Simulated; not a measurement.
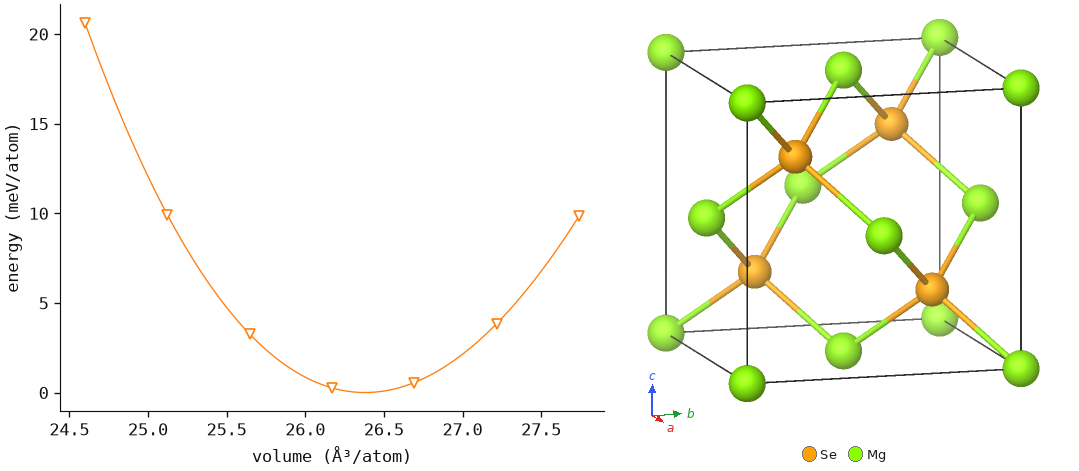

The picture above shows the energy against volume for MgSe, space group F-43m (No. 216). The conventional cell is drawn beside the plot.

Starting cell:
```cif
data_structure
_symmetry_space_group_name_H-M 'P 1'
_symmetry_Int_Tables_number 1
_cell_length_a 4.1987
_cell_length_b 4.1987
_cell_length_c 4.1987
_cell_angle_alpha 60.000
_cell_angle_beta 60.000
_cell_angle_gamma 60.000
_cell_volume 52.34
loop_
_atom_site_label
_atom_site_type_symbol
_atom_site_fract_x
_atom_site_fract_y
_atom_site_fract_z
_atom_site_occupancy
Se1 Se 0.75000 0.75000 0.75000 1
Mg1 Mg 0.00000 0.00000 0.00000 1
```

Method: plane-wave DFT, no spin polarisation; energies at scaled volumes of the given cell, shape and fractions fixed, counted from the fit's minimum, third-order Birch-Murnaghan fit. Level: HSE06.

- k mesh: 6×6×6
- occupations: Fermi–Dirac
- smearing width: 0.05 eV
- potentials: built-in PAW
- wave cutoff: 420 eV
- density cutoff: 1680 eV

From this curve and the settings, what does the calculation give for the pressure at the same points?

The pressure falls from 3.94 GPa at volume 24.60 Å³/atom to −2.22 GPa at 27.74 Å³/atom, and changes sign near 26.39 Å³/atom.

```
volume (Å³/atom)  pressure (GPa)
           24.60            3.94
           25.12            2.64
           25.65            1.46
           26.17            0.40
           26.69           -0.57
           27.22           -1.43
           27.74           -2.22
```

The HSE06 equation of state behind this (2 atoms in its input) took 1.7 min (wall time) on 2 threads of AMD EPYC 7R13 (Zen 3). The host was shared, and the program was a development build.
